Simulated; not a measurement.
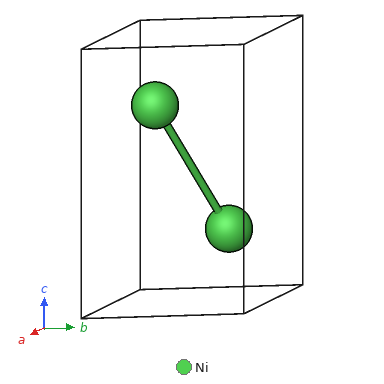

System: Ni, space group P6_3/mmc (No. 194). The picture shows the conventional cell.

The given structure:
```cif
data_structure
_symmetry_space_group_name_H-M 'P 1'
_symmetry_Int_Tables_number 1
_cell_length_a 2.4480
_cell_length_b 2.4480
_cell_length_c 4.0728
_cell_angle_alpha 90.000
_cell_angle_beta 90.000
_cell_angle_gamma 120.000
_cell_volume 21.14
loop_
_atom_site_label
_atom_site_type_symbol
_atom_site_fract_x
_atom_site_fract_y
_atom_site_fract_z
_atom_site_occupancy
Ni1 Ni 0.66667 0.33333 0.75000 1
Ni2 Ni 0.33333 0.66667 0.25000 1
```

How it was computed, with an electronic-structure code: plane-wave DFT, collinear spins; energies at scaled volumes of the given cell, shape and fractions fixed, counted from the fit's minimum, third-order Birch-Murnaghan fit. Level: LDA, collinear spin.

- k mesh: 12×12×7
- occupations: Fermi–Dirac
- smearing width: 0.05 eV
- potentials: built-in PAW
- wave cutoff: 420 eV
- density cutoff: 1680 eV

What does the calculation give for the energy and pressure against volume? The volume takes the values 9.93, 10.15, 10.36, 10.57, 10.78, 10.99, 11.20 Å³/atom.

A third-order Birch–Murnaghan fit gives V0 = 10.06 Å³/atom, B0 = 250 GPa and B′ = 4.8. The energy is 1.34 meV/atom at volume 9.93 Å³/atom and 81.72 meV/atom at 11.20 Å³/atom; the lowest computed point is at volume 10.15 Å³/atom (0.51 meV/atom), and no other minimum shows. The pressure falls from 3.35 GPa at volume 9.93 Å³/atom to −20.72 GPa at 11.20 Å³/atom, and changes sign near 10.07 Å³/atom.

```
volume (Å³/atom)  energy (meV/atom)  pressure (GPa)
            9.93               1.34            3.35
           10.15               0.51           -1.99
           10.36               6.31           -6.71
           10.57              17.98          -10.88
           10.78              34.82          -14.57
           10.99              56.24          -17.84
           11.20              81.72          -20.72
```

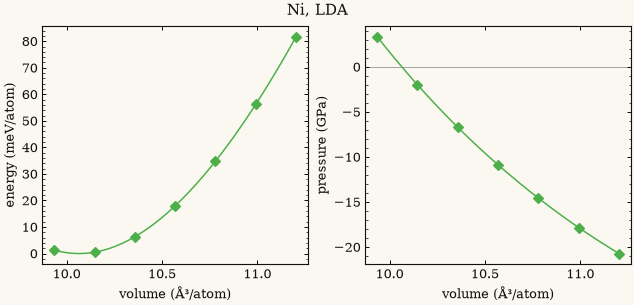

Caveats: the atomic fractions, and in a volume scan the shape, are frozen while scaling, which makes layered, chain and framework solids too stiff.

Cost: the LDA equation of state behind this (2 atoms in its input) took 37 s of wall time on 2 threads of Intel Xeon Platinum 8259CL (Skylake/Cascade Lake). The host was shared with other jobs. The program was a development build.
